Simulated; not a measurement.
**What a change does: single-point calculation on Co**

System: Co (1 atom in the cell).
Method of run 1: DFT, PBE, PAW, plane waves, scalar-relativistic, spin-polarised.

The structure derives from an entry of the Crystallography Open Database. Text and figures count atoms from 1; the logs count them from 0 in places.

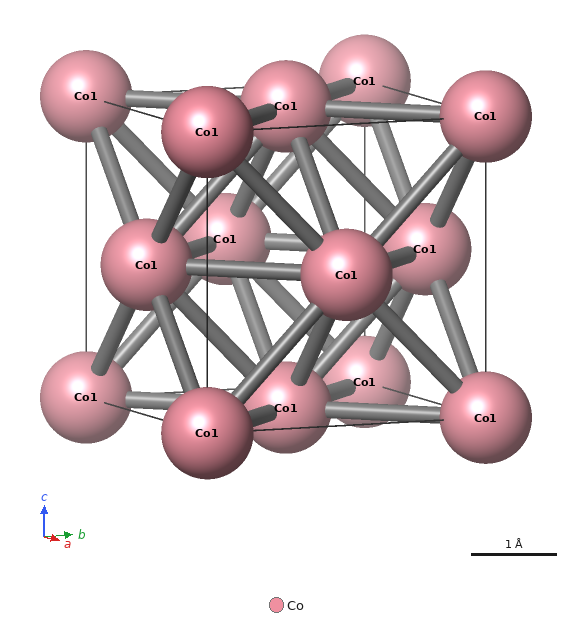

Fig. 1: The input geometry (ball-and-stick view of the cell 4 times as large as that of the calculation, set on its symmetry axes, seen slightly off an axis; atoms are numbered from 1 in the order of the input). Near neighbours in the crystal (not all of them lie inside the picture): Co has 12 Co at 2.55 Å.

## Input, run 1
```yaml
crystal:
  lattice:
    - [0.0, 1.80115, 1.80115]
    - [1.80115, 0.0, 1.80115]
    - [1.80115, 1.80115, 0.0]
  atoms:
    - { symbol: Co, position: [0.0, 0.0, 0.0], spin: 3.0 }
magnetization:
  spin_polarized: true
hamiltonian:
  xc: pbe
  pseudopotentials: { kind: paw }
basis:
  ecutwfc: 420
kpoints:
  mp_grid: { grid: [11, 11, 11] }
scf:
  occupations: { method: fermi_dirac, width: 0.01 }
  lower_state_search: "off"
  algorithm: density_mixing
  max_iter: 40
  mixing: {}
output:
  forces: true
  stress: true
```

Command:
```bash
dft run input.yaml --threads 2 --pin off --max-ram 5120MiB --backend cpu --events-out ev --progress --plain --runs-dir out
```

Hardware: 2 threads of Arm Neoverse V2, 24 GiB of memory available, shared host.

## Output, shortened to warnings, some set-up lines, iterations and results (run 1)
```
Basis set: ecut = 420 eV, 259 PW (Γ), exchange–correlation on 36×36×36 points (8 copies of the dense FFT grid, shifted against one another)
Symmetry: 48 space group operations
k-points: 56 of 1331
Initial density: superposition of atomic densities (chi_scale 0.1, normalization cell)
[...]
SCF iter   1: F=—  HF=-5125.885369 eV  |F-HF|=—  |Δ(HF+E_count)|=         —  Δρ=1.11e-1 (↑1.11e-1 ↓7.56e-2)  dr2=1.14e-1  dr2_m=9.19e-1  M=1.963 μB ∫|m|=2.061 μB  β_m=0.30  …
SCF iter   2: F=—  HF=-5125.970366 eV  |F-HF|=—  |Δ(HF+E_count)|=   8.50e-2  Δρ=7.56e-2 (↑6.93e-2 ↓7.56e-2)  dr2=5.97e-3  dr2_m=5.60e-1  M=1.891 μB ∫|m|=2.012 μB  β_m=0.65  …
SCF iter   3: F=—  HF=-5126.444924 eV  |F-HF|=—  |Δ(HF+E_count)|=   4.75e-1  Δρ=9.33e-2 (↑9.33e-2 ↓6.54e-2)  dr2=1.56e0  dr2_m=2.41e-2  M=1.797 μB ∫|m|=1.957 μB  β_m=0.65  …
SCF iter   4: F=—  HF=-5126.094912 eV  |F-HF|=—  |Δ(HF+E_count)|=   3.50e-1  Δρ=1.15e-2 (↑2.89e-3 ↓1.15e-2)  dr2=5.23e-3  dr2_m=5.43e-3  M=1.664 μB ∫|m|=1.851 μB  β_m=0.82  …
SCF iter   5: F=—  HF=-5126.095427 eV  |F-HF|=—  |Δ(HF+E_count)|=   5.15e-4  Δρ=4.70e-3 (↑3.82e-3 ↓4.70e-3)  dr2=6.65e-5  dr2_m=1.94e-3  M=1.605 μB ∫|m|=1.797 μB  β_m=0.91  …
SCF iter   6: F=—  HF=-5126.095587 eV  |F-HF|=—  |Δ(HF+E_count)|=   1.60e-4  Δρ=4.63e-3 (↑2.54e-3 ↓4.63e-3)  dr2=3.75e-4  dr2_m=1.35e-3  M=1.603 μB ∫|m|=1.785 μB  β_m=0.93  …
SCF iter   7: F=—  HF=-5126.095760 eV  |F-HF|=—  |Δ(HF+E_count)|=   1.73e-4  Δρ=4.46e-4 (↑4.46e-4 ↓4.27e-4)  dr2=3.55e-5  dr2_m=3.16e-6  M=1.603 μB ∫|m|=1.786 μB  β_m=0.85  …
SCF iter   8: F=—  HF=-5126.095756 eV  |F-HF|=—  |Δ(HF+E_count)|=   3.91e-6  Δρ=5.98e-4 (↑5.98e-4 ↓4.83e-4)  dr2=1.10e-6  dr2_m=3.07e-5  M=1.603 μB ∫|m|=1.786 μB  β_m=0.93  …
SCF iter   9: F=—  HF=-5126.095759 eV  |F-HF|=—  |Δ(HF+E_count)|=   3.13e-6  Δρ=3.75e-4 (↑3.58e-4 ↓3.75e-4)  dr2=1.85e-7  dr2_m=1.43e-5  M=1.603 μB ∫|m|=1.786 μB  β_m=0.96  …
SCF iter  10: F=—  HF=-5126.095761 eV  |F-HF|=—  |Δ(HF+E_count)|=   2.07e-6  Δρ=4.78e-5 (↑4.78e-5 ↓4.48e-5)  dr2=2.20e-9  dr2_m=2.27e-7  M=1.603 μB ∫|m|=1.785 μB  β_m=0.98  …
SCF iter  11: F=-5126.095761 eV  HF=-5126.095761 eV  |F-HF|=8.71e-10  |Δ(HF+E_count)|=   3.67e-8  Δρ=8.81e-6 (↑7.89e-6 ↓8.81e-6)  dr2=1.57e-10  dr2_m=7.43e-9  M=1.603 μB …
SCF 1 converged in 11 iterations: F = -5126.095761 eV  dr2 = 1.57e-10
SCF converged after 11 iterations
Magnetization: 1.6028 μB (9.3014 up, 7.6986 down)
Absolute magnetization: 1.7859 μB (∫|ρ↑−ρ↓|, with the PAW one-centre terms)
Spin contamination: 0.0315 ħ² per cell (⟨S²⟩ above its minimum at these occupations)
Per-site moments (μB) at R_I (Å): [(1.6852094935661266, 1.050724437620674)]
Free energy (F): -5126.095761 eV
Harris-Foulkes:  -5126.095761 eV  (|F-HF|=8.71e-10)
Internal energy: -5126.095136 eV  (E = F + TS)
E sigma→0 (E₀):  -5126.095449 eV
Entropy (-TS):   -0.000625 eV (-0.625 meV/atom)
Fermi energy:    17.216709 eV
--- Per-component energies (eV) ---
  E_band       = -269.633579
  E_kinetic    = 451.418092
  E_local      = -2937.709106  (includes V_loc(G=0)·N_el)
  E_nonlocal   = 454.469967
  E_hartree    = 1227.220585
  E_xc         = -158.173702
  E_vxc        = -204.050714  (∫ρ·V_xc dr)
  E_paw        = -1515.027975  (= ΣΔE_a)
  E_vpaw       = -488.202314  (= ΣTr[D̂ρ^β])
  E_aug_tail   = 0.000075  (compensation charges beyond the density's cutoff)
  E_ewald      = -2648.293071
  E_smearing   = -0.000625  (= −TS)
  E_closure    = 0.000000  (closes the sum)
  Σ components = -5126.095761   (vs F -5126.095761, Δ=0.00e0)
--- Forces (eV/Å), atoms counted from 1 ---
  atom   1  Co    -0.00000000     0.00000000     0.00000000
  max |Σ_I F_I| component: 1.89e-31 eV/Å
--- Stress (GPa, compression-positive) ---
      -13.813515       0.000000      -0.000000
        0.000000     -13.813515       0.000000
        0.000000      -0.000000     -13.813515
  P = ⅓ Tr σ = -13.8135 GPa (-138.135 kbar)
```

For run 2 the input was changed thus:
```diff
-  occupations: { method: fermi_dirac, width: 0.01 }
+  occupations: { method: fermi_dirac, width: 0.003 }
```

What does this change do to the results?

The energy of run 2 (smearing taken to zero) is 0.05 meV per atom higher, which measures how much it depends on this numerical setting. The SCF takes 9 iterations against 11.

## Output, shortened to warnings, some set-up lines, iterations and results (run 2)
```
Basis set: ecut = 420 eV, 259 PW (Γ), exchange–correlation on 36×36×36 points (8 copies of the dense FFT grid, shifted against one another)
Symmetry: 48 space group operations
k-points: 56 of 1331
Initial density: superposition of atomic densities (chi_scale 0.1, normalization cell)
[...]
SCF iter   1: F=—  HF=-5125.885038 eV  |F-HF|=—  |Δ(HF+E_count)|=         —  Δρ=1.11e-1 (↑1.11e-1 ↓7.59e-2)  dr2=1.12e-1  dr2_m=9.21e-1  M=1.963 μB ∫|m|=2.060 μB  β_m=0.30  …
SCF iter   2: F=—  HF=-5125.970048 eV  |F-HF|=—  |Δ(HF+E_count)|=   8.50e-2  Δρ=7.54e-2 (↑6.94e-2 ↓7.54e-2)  dr2=5.71e-3  dr2_m=5.60e-1  M=1.891 μB ∫|m|=2.011 μB  β_m=0.65  …
SCF iter   3: F=—  HF=-5126.440177 eV  |F-HF|=—  |Δ(HF+E_count)|=   4.70e-1  Δρ=9.40e-2 (↑9.40e-2 ↓6.36e-2)  dr2=1.54e0  dr2_m=2.84e-2  M=1.785 μB ∫|m|=1.948 μB  β_m=0.65  …
SCF iter   4: F=—  HF=-5126.094420 eV  |F-HF|=—  |Δ(HF+E_count)|=   3.46e-1  Δρ=1.64e-2 (↑6.53e-3 ↓1.64e-2)  dr2=7.09e-3  dr2_m=1.38e-2  M=1.622 μB ∫|m|=1.820 μB  β_m=0.82  …
SCF iter   5: F=—  HF=-5126.094278 eV  |F-HF|=—  |Δ(HF+E_count)|=   1.43e-4  Δρ=6.95e-3 (↑6.09e-3 ↓6.95e-3)  dr2=1.17e-4  dr2_m=4.54e-3  M=1.603 μB ∫|m|=1.788 μB  β_m=0.79  …
SCF iter   6: F=—  HF=-5126.095427 eV  |F-HF|=—  |Δ(HF+E_count)|=   1.15e-3  Δρ=9.90e-4 (↑9.90e-4 ↓4.30e-4)  dr2=7.32e-5  dr2_m=2.93e-5  M=1.603 μB ∫|m|=1.788 μB  β_m=0.89  …
SCF iter   7: F=—  HF=-5126.095434 eV  |F-HF|=—  |Δ(HF+E_count)|=   6.85e-6  Δρ=1.18e-3 (↑7.93e-4 ↓1.18e-3)  dr2=1.50e-5  dr2_m=1.03e-4  M=1.603 μB ∫|m|=1.785 μB  β_m=0.89  …
SCF iter   8: F=—  HF=-5126.095451 eV  |F-HF|=—  |Δ(HF+E_count)|=   1.63e-5  Δρ=2.46e-4 (↑1.84e-4 ↓2.46e-4)  dr2=4.15e-7  dr2_m=4.91e-6  M=1.603 μB ∫|m|=1.785 μB  β_m=0.95  …
SCF iter   9: F=-5126.095452 eV  HF=-5126.095452 eV  |F-HF|=9.55e-9  |Δ(HF+E_count)|=   1.01e-6  Δρ=1.44e-5 (↑1.27e-5 ↓1.44e-5)  dr2=1.52e-9  dr2_m=1.89e-8  M=1.603 μB …
SCF 1 converged in 9 iterations: F = -5126.095452 eV  dr2 = 1.52e-9
SCF converged after 9 iterations
Magnetization: 1.6026 μB (9.3013 up, 7.6987 down)
Absolute magnetization: 1.7852 μB (∫|ρ↑−ρ↓|, with the PAW one-centre terms)
Spin contamination: 0.0315 ħ² per cell (⟨S²⟩ above its minimum at these occupations)
Per-site moments (μB) at R_I (Å): [(1.6848046177205473, 1.050724437620674)]
Free energy (F): -5126.095452 eV
Harris-Foulkes:  -5126.095452 eV  (|F-HF|=9.55e-9)
Internal energy: -5126.095354 eV  (E = F + TS)
E sigma→0 (E₀):  -5126.095403 eV
Entropy (-TS):   -0.000098 eV (-0.098 meV/atom)
Fermi energy:    17.208361 eV
--- Per-component energies (eV) ---
  E_band       = -269.622730
  E_kinetic    = 451.421105
  E_local      = -2937.725725  (includes V_loc(G=0)·N_el)
  E_nonlocal   = 454.474649
  E_hartree    = 1227.233095
  E_xc         = -158.173203
  E_vxc        = -204.050091  (∫ρ·V_xc dr)
  E_paw        = -1515.032279  (= ΣΔE_a)
  E_vpaw       = -488.211117  (= ΣTr[D̂ρ^β])
  E_aug_tail   = 0.000075  (compensation charges beyond the density's cutoff)
  E_ewald      = -2648.293071
  E_smearing   = -0.000098  (= −TS)
  E_closure    = -0.000000  (closes the sum)
  Σ components = -5126.095452   (vs F -5126.095452, Δ=0.00e0)
--- Forces (eV/Å), atoms counted from 1 ---
  atom   1  Co    -0.00000000     0.00000000     0.00000000
  max |Σ_I F_I| component: 1.97e-31 eV/Å
--- Stress (GPa, compression-positive) ---
      -13.832747       0.000000      -0.000000
        0.000000     -13.832747      -0.000000
        0.000000      -0.000000     -13.832747
  P = ⅓ Tr σ = -13.8327 GPa (-138.327 kbar)
```

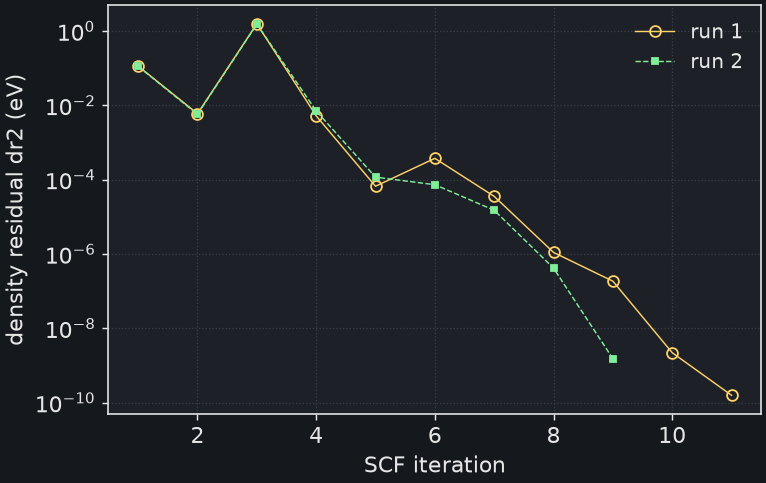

Fig. 2: Convergence of the two runs: density residual dr2 against the SCF iteration. Run 1 takes 11 iterations in all, and run 2 takes 9.

## The two runs side by side

```tsv
quantity	run 1	run 2
outcome	converged	converged
free energy per atom (eV)	−5126.0958	−5126.0955
energy per atom, smearing taken to zero (eV)	−5126.0954	−5126.0954
net moment of the cell (μB)	1.60	1.60
absolute moment of the cell (μB)	1.79	1.79
pressure (GPa)	−13.81	−13.83
largest force (eV/Å)	0.000	0.000
SCF iterations	11	9
irreducible k-points	56	56
plane waves at Γ	259	259
wall time (shared host)	0.86 s	0.78 s
```

For both runs: The cell is under a tension of 13.8 GPa at this level, so it is not at its volume of zero pressure.
